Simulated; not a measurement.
**A Fermi-surface study of MgRh (space group Pm-3m, No. 221)**

Input file:

```yaml
crystal:
  lattice:
    - [3.0992, 0.0, 0.0]
    - [0.0, 3.0992, 0.0]
    - [0.0, 0.0, 3.0992]
  atoms:
    - { symbol: Mg, position: [0.0, 0.0, 0.0] }
    - { symbol: Rh, position: [0.5, 0.5, 0.5] }
basis:
  ecutwfc: 420
kpoints:
  mp_grid: { grid: [12, 12, 12] }
hamiltonian:
  xc: pbe
scf:
  occupations: { method: gaussian, width: 0.05 }
output:
  forces: true
  eigenvalues: true
  eigenstates:
    nscf_kmesh: { grid: [34, 34, 34] }
    top_band: c6
    de_dk: true
    localisation: true
  stress: true
checkpoint:
  write: ck
  compress: false
  write_wavefunctions: false
  write_every: 100000
```

Launched as:

```sh
dft run input.yaml --threads 1 --pin off --max-ram 3072MiB --backend cpu --events-out ev --progress --plain --runs-dir out
```

Method: DFT PBE, scalar-relativistic, plane waves, PAW; levels and slopes on a dense k mesh at the converged density. No spin polarisation. k mesh for the levels: 34×34×34. The geometry was not relaxed.

## 1. The sheets

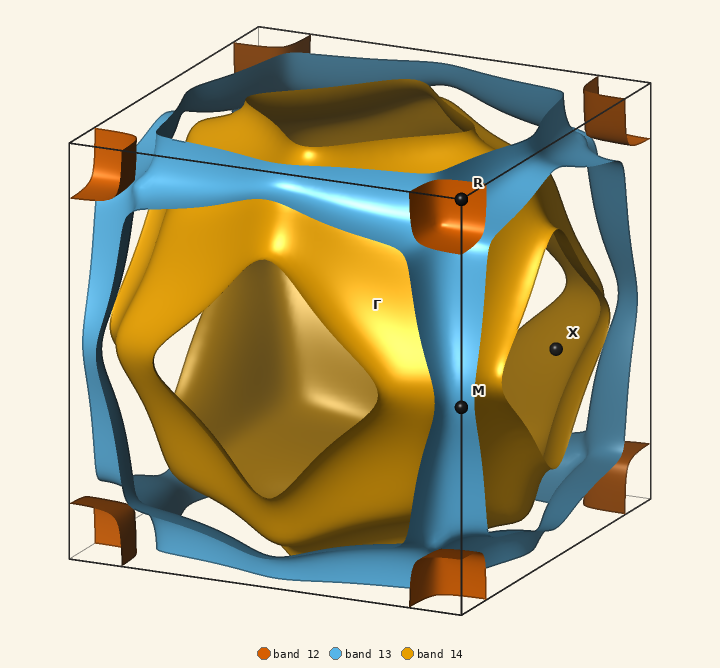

The figure shows the computed Fermi surface of this crystal. Each colour is one band. The brighter face of a sheet looks towards empty states.

**Summarise the topology of this Fermi surface.**

Three bands cross the Fermi level; this is a three-dimensional metal.

Band 12: one hole pocket centred at R (1.5 % of the zone).
Band 13: an open hole network that joins neighbouring zones in all directions (12 % of the zone).
Band 14: a sheet that is open in all directions, neither an electron nor a hole pocket (the band is filled at Γ and X and empty at R and M).
A pocket cut by a face of the zone is counted once with the part on the opposite face.

## 2. Speeds

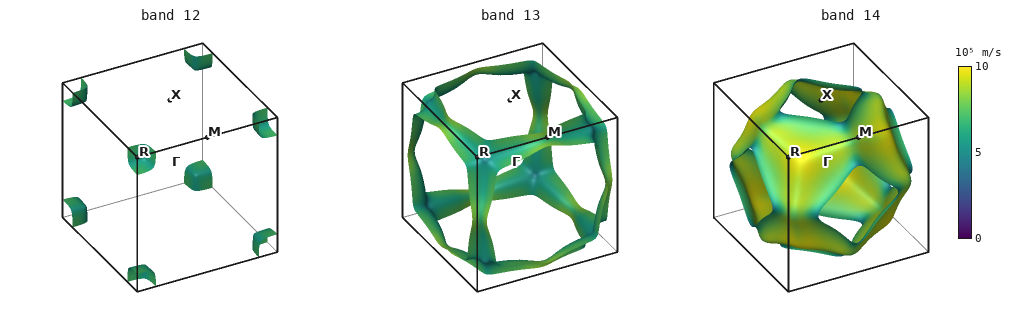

Fermi surface of this crystal, coloured by the Fermi speed.

**How fast are the electrons on each sheet?**

Band 12: 5.8 to 7.1 × 10⁵ m/s over most of the sheet, 6.4 × 10⁵ m/s on average over states. Band 13: 5.3 to 8.2 × 10⁵ m/s over most of the sheet, 6.7 × 10⁵ m/s on average over states. Band 14: 6.0 to 9.6 × 10⁵ m/s over most of the sheet, 8.0 × 10⁵ m/s on average over states.

**Which of these bands adds most to the density of states at the Fermi level?**

Band 14, with 0.52 of 0.96 states/eV per cell.

## 3. Cuts and bands

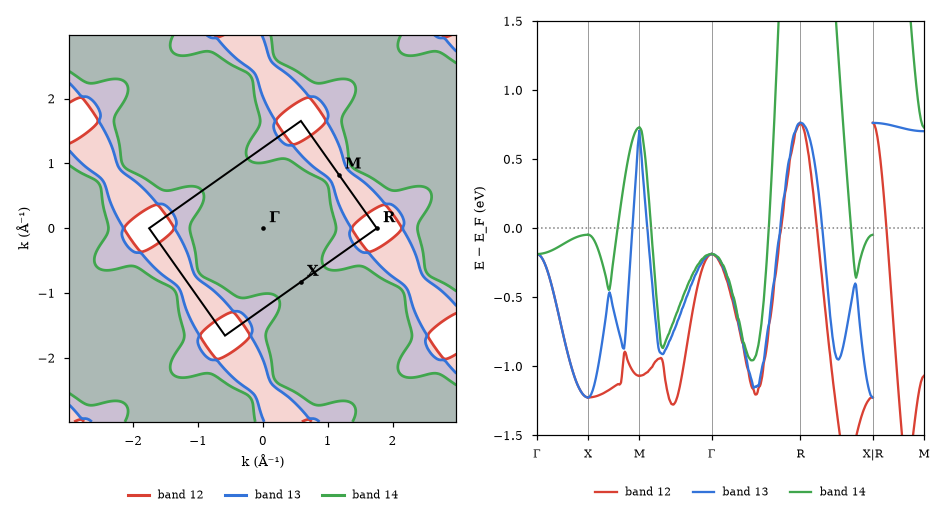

This crystal: cut through the Fermi surface in the plane through Γ, R and M, filled states shaded, and the bands that cross the Fermi level.

**For each band, read its level at the labelled points (eV from the Fermi level).**

```json
{"band": "band 12", "Γ": "−0.19", "R": "+0.76", "M": "−1.07", "X": "−1.23"}
{"band": "band 13", "Γ": "−0.19", "R": "+0.76", "M": "+0.70", "X": "−1.23"}
{"band": "band 14", "Γ": "−0.19", "R": "above", "M": "+0.73", "X": "−0.05"}
```

Negative values are filled states; "above" and "below" lie outside the plotted window.

Spin-orbit coupling is left out; with Rh it can split, shift or remove sheets. Necks and pockets thinner than about two mesh steps aren't resolved, so separate pockets may in truth be joined.

The run (self-consistency and the dense mesh) took 29 s on 1 thread of Arm Neoverse V1, with other jobs on the host, peak memory 0.56 GiB.
